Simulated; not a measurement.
## Ti$_{8}$HO$_{16}$ (charge +1): nudged elastic band (part 2 of 3)

Ti$_{8}$HO$_{16}$ (defect cell, 25 atoms in the cell, total charge +1); DFT PBE, scalar-relativistic, plane waves, PAW, no spin polarisation; cutoff 420 eV, 3×3×3 k-mesh, Gaussian smearing of 0.02 eV. The structure derives from an entry of the Crystallography Open Database.

## The program's output, continued
```
NEB image 5
SCF 27 converged in 10 iterations: F = -29135.698809 eV  dr2 = 2.39e-8
NEB iter   5: max|band force component| = 7.152e-1 eV/Å  barrier→ = 0.4198 eV  barrier← = 0.4198 eV  Δτ_max = 0.0390 Å  (49 SCF iters)
NEB image 1
SCF 28 converged in 8 iterations: F = -29135.710770 eV  dr2 = 4.52e-8
NEB image 2
SCF 29 converged in 9 iterations: F = -29135.544018 eV  dr2 = 7.09e-8
NEB image 3
SCF 30 converged in 7 iterations: F = -29135.335363 eV  dr2 = 7.05e-8
NEB image 4
SCF 31 converged in 9 iterations: F = -29135.544014 eV  dr2 = 7.09e-8
NEB image 5
SCF 32 converged in 8 iterations: F = -29135.710769 eV  dr2 = 4.60e-8
NEB iter   6: max|band force component| = 3.585e-1 eV/Å  barrier→ = 0.4160 eV  barrier← = 0.4160 eV  CI = image 3  Δτ_max = 0.0112 Å  (41 SCF iters)
NEB image 1
SCF 33 converged in 7 iterations: F = -29135.712932 eV  dr2 = 2.54e-8
NEB image 2
SCF 34 converged in 8 iterations: F = -29135.551699 eV  dr2 = 4.74e-8
NEB image 3
SCF 35 converged in 7 iterations: F = -29135.338244 eV  dr2 = 9.64e-8
NEB image 4
SCF 36 converged in 8 iterations: F = -29135.551698 eV  dr2 = 4.77e-8
NEB image 5
SCF 37 converged in 7 iterations: F = -29135.712932 eV  dr2 = 2.56e-8
NEB iter   7: max|band force component| = 1.870e-1 eV/Å  barrier→ = 0.4132 eV  barrier← = 0.4132 eV  CI = image 3  Δτ_max = 0.0130 Å  (37 SCF iters)
NEB image 1
SCF 38 converged in 7 iterations: F = -29135.716381 eV  dr2 = 8.97e-8
NEB image 2
SCF 39 converged in 8 iterations: F = -29135.557555 eV  dr2 = 4.65e-8
NEB image 3
SCF 40 converged in 7 iterations: F = -29135.339168 eV  dr2 = 5.39e-8
NEB image 4
SCF 41 converged in 8 iterations: F = -29135.557556 eV  dr2 = 4.65e-8
NEB image 5
SCF 42 converged in 7 iterations: F = -29135.716382 eV  dr2 = 8.89e-8
NEB iter   8: max|band force component| = 1.176e-1 eV/Å  barrier→ = 0.4122 eV  barrier← = 0.4122 eV  CI = image 3  Δτ_max = 0.0061 Å  (37 SCF iters)
NEB image 1
SCF 43 converged in 7 iterations: F = -29135.717145 eV  dr2 = 4.55e-8
NEB image 2
SCF 44 converged in 7 iterations: F = -29135.558948 eV  dr2 = 5.55e-8
NEB image 3
SCF 45 converged in 7 iterations: F = -29135.339258 eV  dr2 = 8.96e-9
NEB image 4
SCF 46 converged in 7 iterations: F = -29135.558948 eV  dr2 = 5.51e-8
NEB image 5
SCF 47 converged in 7 iterations: F = -29135.717145 eV  dr2 = 4.55e-8
NEB iter   9: max|band force component| = 9.541e-2 eV/Å  barrier→ = 0.4121 eV  barrier← = 0.4121 eV  CI = image 3  Δτ_max = 0.0092 Å  (35 SCF iters)
NEB image 1
SCF 48 converged in 8 iterations: F = -29135.717516 eV  dr2 = 3.50e-8
NEB image 2
SCF 49 converged in 6 iterations: F = -29135.561176 eV  dr2 = 7.95e-8
NEB image 3
SCF 50 converged in 5 iterations: F = -29135.339385 eV  dr2 = 5.60e-8
NEB image 4
SCF 51 converged in 6 iterations: F = -29135.561176 eV  dr2 = 8.07e-8
NEB image 5
SCF 52 converged in 8 iterations: F = -29135.717516 eV  dr2 = 3.55e-8
NEB iter  10: max|band force component| = 6.202e-2 eV/Å  barrier→ = 0.4120 eV  barrier← = 0.4120 eV  CI = image 3  Δτ_max = 0.0070 Å  (33 SCF iters)
NEB image 1
preconditioner: auto → Resta (q_TF=auto, 2.601 Å⁻¹)  ε∞=8.5  [insulator: Δε(μ)=2.146 eV  Ē_g=9.576 eV  σ=0.020 eV  W_gap=1.00  n_scr=68 (ndim 8)  ℏωp=26.3 eV  f_vac=0.025  D(μ)=0.00/eV (n_scr^D=0)  ε∞_Penn≈8.5]
SCF 53 converged in 7 iterations: F = -29135.717560 eV  dr2 = 5.24e-8
NEB image 2
preconditioner: auto → Resta (q_TF=auto, 2.601 Å⁻¹)  ε∞=8.6  [insulator: Δε(μ)=2.202 eV  Ē_g=9.536 eV  σ=0.020 eV  W_gap=1.00  n_scr=68 (ndim 8)  ℏωp=26.3 eV  f_vac=0.025  D(μ)=0.00/eV (n_scr^D=0)  ε∞_Penn≈8.6]
SCF 54 converged in 6 iterations: F = -29135.560407 eV  dr2 = 4.28e-8
NEB image 3
preconditioner: auto → Resta (q_TF=auto, 2.601 Å⁻¹)  ε∞=8.6  [insulator: Δε(μ)=2.261 eV  Ē_g=9.508 eV  σ=0.020 eV  W_gap=1.00  n_scr=68 (ndim 8)  ℏωp=26.3 eV  f_vac=0.025  D(μ)=0.00/eV (n_scr^D=0)  ε∞_Penn≈8.6]
SCF 55 converged in 5 iterations: F = -29135.339410 eV  dr2 = 3.05e-8
NEB image 4
SCF 56 converged in 6 iterations: F = -29135.560407 eV  dr2 = 4.29e-8
NEB image 5
iter 1 solved again at ethr=7.59e-7 eV; its pass at ethr=3.10e-3 eV (dr2=1.46e-3 eV) is discarded
SCF iter   1: F=—  HF=-29135.718194 eV  |F-HF|=—  |Δ(HF+E_count)|=         —  Δρ=9.05e-4  dr2=1.52e-3  ethr=7.59e-7  ⟨swp⟩=3.2  Hψ=5866  notcnv=0  defer=1
SCF iter   2: F=—  HF=-29135.717915 eV  |F-HF|=—  |Δ(HF+E_count)|=   2.79e-4  Δρ=4.65e-4  dr2=3.34e-4  ethr=7.59e-7  ⟨swp⟩=3.2  Hψ=2634  notcnv=0
SCF iter   3: F=—  HF=-29135.717848 eV  |F-HF|=—  |Δ(HF+E_count)|=   6.67e-5  Δρ=2.50e-4  dr2=1.55e-4  ethr=1.74e-7  ⟨swp⟩=2.0  Hψ=2567  notcnv=0
SCF iter   4: F=—  HF=-29135.717814 eV  |F-HF|=—  |Δ(HF+E_count)|=   3.49e-5  Δρ=6.27e-5  dr2=8.74e-6  ethr=8.08e-8  ⟨swp⟩=2.0  Hψ=2308  notcnv=0
SCF iter   5: F=—  HF=-29135.717560 eV  |F-HF|=—  |Δ(HF+E_count)|=   2.54e-4  Δρ=2.75e-5  dr2=1.44e-6  ethr=4.55e-9  ⟨swp⟩=2.0  Hψ=2351  notcnv=0
SCF iter   6: F=—  HF=-29135.717560 eV  |F-HF|=—  |Δ(HF+E_count)|=   1.08e-7  Δρ=1.34e-5  dr2=4.04e-7  ethr=7.52e-10  ⟨swp⟩=2.0  Hψ=2384  notcnv=0
SCF iter   7: F=-29135.717560 eV  HF=-29135.717560 eV  |F-HF|=4.23e-9  |Δ(HF+E_count)|=   4.85e-9  Δρ=4.66e-6  dr2=5.25e-8  ethr=5.21e-11  ⟨swp⟩=3.0  Hψ=6421  notcnv=0
SCF 57 converged in 7 iterations: F = -29135.717560 eV  dr2 = 5.25e-8
NEB image 1
NSCF: frozen V_eff on 14 k-points
NEB image 2
NSCF: frozen V_eff on 14 k-points
NEB image 4
NSCF: frozen V_eff on 14 k-points
NEB image 5
NSCF: frozen V_eff on 14 k-points
NEB image 3
NSCF: frozen V_eff on 14 k-points
the band table was solved once a step of the walk had ended and its energy, with any forces and stress, was formed, with the checks that follow a solve (6581 applications of the Hamiltonian). They found nothing against the state; the energy, forces and stress were not computed again (output.eigenvalues in the input reference)
NEB iter  11: max|band force component| = 1.614e-2 eV/Å  barrier→ = 0.4120 eV  barrier← = 0.4120 eV  CI = image 3  Δτ_max = 0.0000 Å  (31 SCF iters)
```

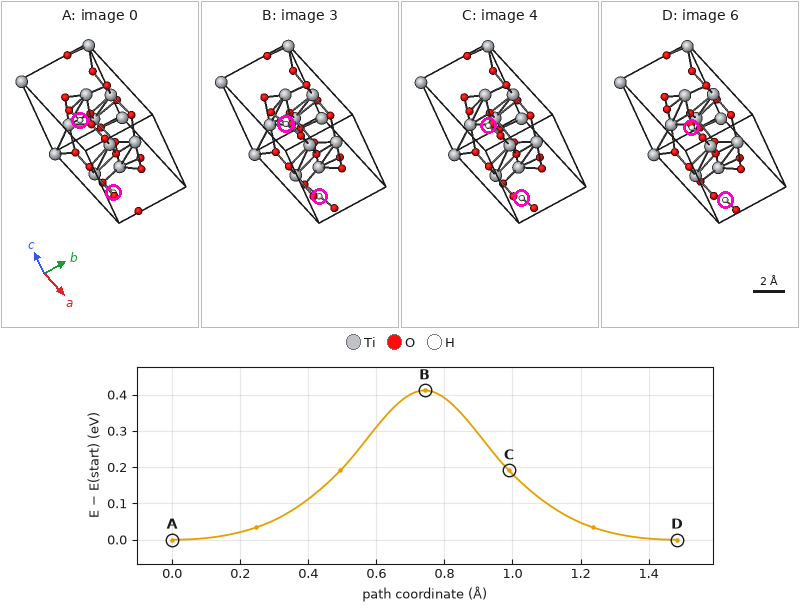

Images of the last band (counted from 0; ball-and-stick, reduced simulation cell, seen at an oblique angle), with the moving atom and its periodic copies ringed, above the energy along the path; the line is a cubic interpolation that uses the forces. The highest image is number 3, 0.412 eV above the start and 0.412 eV above the end (the climbing image); start and end have the same energy. The path is 1.48 Å long, and H25 moves most (0.90 Å). The band converged in 11 iterations.

```
SCF converged after 5 iterations
Free energy (F): -29135.339410 eV
Harris-Foulkes:  -29135.339410 eV  (|F-HF|=9.24e-9)
Internal energy: -29135.339410 eV  (E = F + TS)
E sigma→0 (E₀):  -29135.339410 eV
Fermi energy:    9.677444 eV
--- Per-component energies (eV) ---
  E_band       = -1618.569698
  E_kinetic    = 4975.284610
  E_local      = -12458.249256  (includes V_loc(G=0)·N_el)
  E_nonlocal   = 784.013333
  E_hartree    = 4735.831615
  E_xc         = -1968.729708
  E_vxc        = -2493.046773  (∫ρ·V_xc dr)
  E_paw        = -10884.328316  (= ΣΔE_a)
  E_vpaw       = -1898.273474  (= ΣTr[D̂ρ^β])
  E_aug_tail   = 0.039410  (compensation charges beyond the density's cutoff)
  E_ewald      = -14319.201098
  E_smearing   = -0.000000  (= −TS)
  E_closure    = -0.000000  (closes the sum)
  E_deformation_potential = 18.577025  (in the stress; not in F)
  Σ components = -29135.339410   (vs F -29135.339410, Δ=0.00e0)
--- Forces (eV/Å), atoms counted from 1 ---
  atom   1  Ti     0.00236411     0.00445445     0.00265611
  atom   2  Ti     0.00201469    -0.00059730     0.00337567
  atom   3  Ti    -0.00238232    -0.00445598     0.00265876
  atom   4  Ti    -0.00202502     0.00059336     0.00335505
  atom   5  Ti     0.00208512     0.00457079    -0.00140662
  atom   6  Ti    -0.00355395    -0.00144080     0.00411118
  atom   7  Ti    -0.00207341    -0.00457115    -0.00139276
  atom   8  Ti     0.00356661     0.00144124     0.00412516
  atom   9  O     -0.00263009    -0.00245722    -0.00074318
  atom  10  O     -0.00140408    -0.00128950    -0.00038480
  atom  11  O      0.00198663     0.00166014    -0.00091654
  atom  12  O     -0.00103828    -0.00055643    -0.00110841
  atom  13  O     -0.00083464     0.00080543     0.00002247
  atom  14  O      0.00014241    -0.00083765    -0.00161538
  atom  15  O     -0.00096016     0.00009195    -0.00045831
  atom  16  O     -0.00196643     0.00179217    -0.00350514
  atom  17  O     -0.00198358    -0.00165686    -0.00091849
  atom  18  O      0.00104343     0.00055957    -0.00108868
  atom  19  O      0.00262070     0.00245699    -0.00074229
  atom  20  O      0.00140502     0.00128833    -0.00040423
  atom  21  O      0.00097744    -0.00010875    -0.00047177
  atom  22  O      0.00195245    -0.00177715    -0.00350688
  atom  23  O      0.00081997    -0.00078950     0.00002471
  atom  24  O     -0.00012644     0.00082230    -0.00160384
  atom  25  H      0.00000011     0.00000069    -0.00002308
  max |Σ_I F_I| component: 3.87e-5 eV/Å
--- Band table (eV; the first three rows and the last of 14) ---
  k-point 0: bands = ["-48.0643", "-48.0615", "-48.0254", "-48.0121", "-48.0014", "-47.9873", "-47.8503", "-47.8486", "-24.5533", "-24.5238", "-24.3961", "-24.3886", "-24.3426", "-24.3339", "-24.3299", "-24.3150", "-24.2941", "-24.2546", "-24.2313", "-24.2225", "-24.2189", "-24.2038", "-24.2015", "-24.1932", "-24.1916", "-24.1750", "-24.1292", "-24.0960", "-24.0931", "-24.0540", "-24.0531", "-24.0502", "-9.5019", "-8.5875", "-8.1925", "-8.1814", "-8.1380", "-8.1071", "-8.0781", "-7.9406", "-7.8556", "-7.8414", "-7.8270", "-7.7941", "-7.7270", "-7.7009", "-7.5438", "-7.3839", "2.6540", "3.3105", "3.7565", "3.9982", "4.0893", "4.0962", "4.1414", "4.1834", "4.2664", "4.3256", "4.4526", "4.5426", "4.6106", "5.0482", "5.1603", "5.2099", "5.2248", "5.3193", "5.3605", "5.4456", "5.8504", "5.9527", "6.0007", "6.0790", "6.2404", "6.3292", "6.3627", "6.4059", "6.6509", "6.7021", "6.8083", "6.8118", "6.9574", "7.0685", "7.0771", "7.1017", "7.1119", "7.2993", "7.3033", "7.4011", "7.4191", "7.4300", "7.4437", "7.5658", "8.1841", "8.2053", "8.3426", "8.5471", "10.8078", "11.0241", "11.1909", "11.3220", "11.3440", "11.3784", "11.3988", "11.5701", "11.6261", "11.6711", "11.7499", "11.7874", "11.8252", "11.9199", "11.9640", "12.0368", "12.0830", "12.0900", "12.2442", "12.2492", "12.2646", "12.6052", "12.6156", "12.9983", "13.3885"]
  k-point 1: bands = ["-48.0627", "-48.0627", "-48.0238", "-48.0169", "-47.9961", "-47.9896", "-47.8499", "-47.8490", "-24.5262", "-24.4987", "-24.4587", "-24.4364", "-24.3513", "-24.3341", "-24.3334", "-24.3101", "-24.2410", "-24.2372", "-24.2283", "-24.2229", "-24.2149", "-24.2049", "-24.1968", "-24.1873", "-24.1828", "-24.1538", "-24.1501", "-24.0970", "-24.0932", "-24.0828", "-24.0527", "-24.0511", "-9.3235", "-8.6377", "-8.5356", "-8.4879", "-8.2117", "-7.9885", "-7.9267", "-7.8527", "-7.8219", "-7.7886", "-7.7593", "-7.6972", "-7.6874", "-7.6438", "-7.5358", "-7.4977", "2.7191", "3.5802", "3.6023", "3.6775", "3.9997", "4.2099", "4.2704", "4.3124", "4.4210", "4.4567", "4.5864", "4.7433", "4.7527", "4.8843", "4.8903", "4.9329", "5.0737", "5.1039", "5.2400", "5.5148", "5.5386", "5.7876", "5.8295", "6.1728", "6.2031", "6.3432", "6.3817", "6.4339", "6.5143", "6.7446", "6.8455", "6.9880", "6.9885", "7.0811", "7.1330", "7.3165", "7.3233", "7.3998", "7.4259", "7.4597", "7.5308", "7.5747", "7.7202", "7.8369", "7.9131", "7.9533", "7.9826", "8.4905", "10.9074", "11.0036", "11.1197", "11.2037", "11.3160", "11.3269", "11.3329", "11.4862", "11.5530", "11.5541", "11.6917", "11.7044", "11.8267", "11.8352", "12.0207", "12.0980", "12.1294", "12.1386", "12.1792", "12.3110", "12.6102", "12.6438", "12.7164", "13.0510", "13.5237"]
  k-point 2: bands = ["-48.0633", "-48.0620", "-48.0234", "-48.0175", "-47.9960", "-47.9897", "-47.8499", "-47.8490", "-24.5330", "-24.4997", "-24.4636", "-24.4381", "-24.3432", "-24.3381", "-24.2952", "-24.2920", "-24.2447", "-24.2446", "-24.2390", "-24.2281", "-24.2222", "-24.2007", "-24.1992", "-24.1937", "-24.1810", "-24.1563", "-24.1509", "-24.0958", "-24.0935", "-24.0819", "-24.0562", "-24.0555", "-9.3247", "-8.6998", "-8.4195", "-8.2449", "-8.1621", "-8.1107", "-7.9517", "-7.9329", "-7.8610", "-7.8429", "-7.7811", "-7.7369", "-7.6949", "-7.6434", "-7.5868", "-7.4473", "2.6855", "3.5381", "3.7981", "4.0341", "4.2183", "4.2371", "4.2849", "4.3016", "4.4347", "4.4628", "4.5688", "4.7148", "4.7615", "4.7812", "4.8334", "4.9751", "5.0948", "5.2108", "5.2810", "5.5427", "5.7936", "5.8663", "5.9009", "6.1234", "6.1494", "6.3903", "6.4460", "6.4922", "6.5123", "6.5516", "6.6431", "6.7405", "6.8075", "6.8676", "6.9566", "7.0457", "7.2073", "7.2821", "7.4112", "7.4362", "7.4582", "7.5379", "7.6505", "7.7390", "7.9389", "7.9419", "8.0450", "8.4242", "11.0188", "11.0862", "11.1098", "11.2515", "11.3464", "11.4200", "11.4808", "11.5009", "11.6186", "11.6803", "11.7581", "11.8522", "11.9464", "12.0072", "12.0275", "12.0670", "12.1267", "12.1691", "12.2650", "12.3923", "12.4279", "12.5733", "12.7168", "13.0636", "13.5280"]
  k-point 13: bands = ["-48.0628", "-48.0622", "-48.0238", "-48.0174", "-47.9960", "-47.9896", "-47.8499", "-47.8491", "-24.5330", "-24.5071", "-24.4653", "-24.4454", "-24.3217", "-24.3111", "-24.2995", "-24.2840", "-24.2505", "-24.2436", "-24.2361", "-24.2314", "-24.2209", "-24.2111", "-24.2089", "-24.1980", "-24.1807", "-24.1550", "-24.1423", "-24.1073", "-24.1001", "-24.0815", "-24.0563", "-24.0557", "-9.2061", "-8.5707", "-8.4976", "-8.3571", "-8.2201", "-8.1282", "-8.0557", "-7.9774", "-7.8725", "-7.7648", "-7.7226", "-7.6769", "-7.6657", "-7.6455", "-7.5981", "-7.5344", "2.7191", "3.8997", "4.0402", "4.1159", "4.1628", "4.2609", "4.3184", "4.4425", "4.5394", "4.6629", "4.7320", "4.7625", "4.7665", "4.8916", "4.9688", "5.0016", "5.1037", "5.2937", "5.4335", "5.4656", "5.5993", "5.6728", "5.7385", "5.8717", "6.0384", "6.0681", "6.2236", "6.3445", "6.4119", "6.4198", "6.5018", "6.5503", "6.6697", "6.7431", "6.8878", "7.0078", "7.1367", "7.2199", "7.2601", "7.3885", "7.4682", "7.5807", "7.7351", "7.8740", "7.9559", "8.0460", "8.1530", "8.2745", "10.9622", "11.0061", "11.0938", "11.2548", "11.2976", "11.4154", "11.5569", "11.6015", "11.7044", "11.7453", "11.8499", "11.9137", "11.9760", "12.0191", "12.0744", "12.1647", "12.1806", "12.3277", "12.3725", "12.5205", "12.5548", "12.6309", "12.7089", "12.8076", "13.7181"]
this run last wrote the band of iteration 11 to [file]
```

Time and hardware: a run of the PBE path search behind this (25 atoms in its input) took 38 min on 4 threads of Arm Neoverse N1, with a peak memory of 2.6 GiB. The command was `dft run input.yaml --threads 4 --pin off --max-ram 10240MiB --backend cpu --events-out ev --progress --plain --runs-dir out`. The host was shared, so the time is rough. The program was a development build.
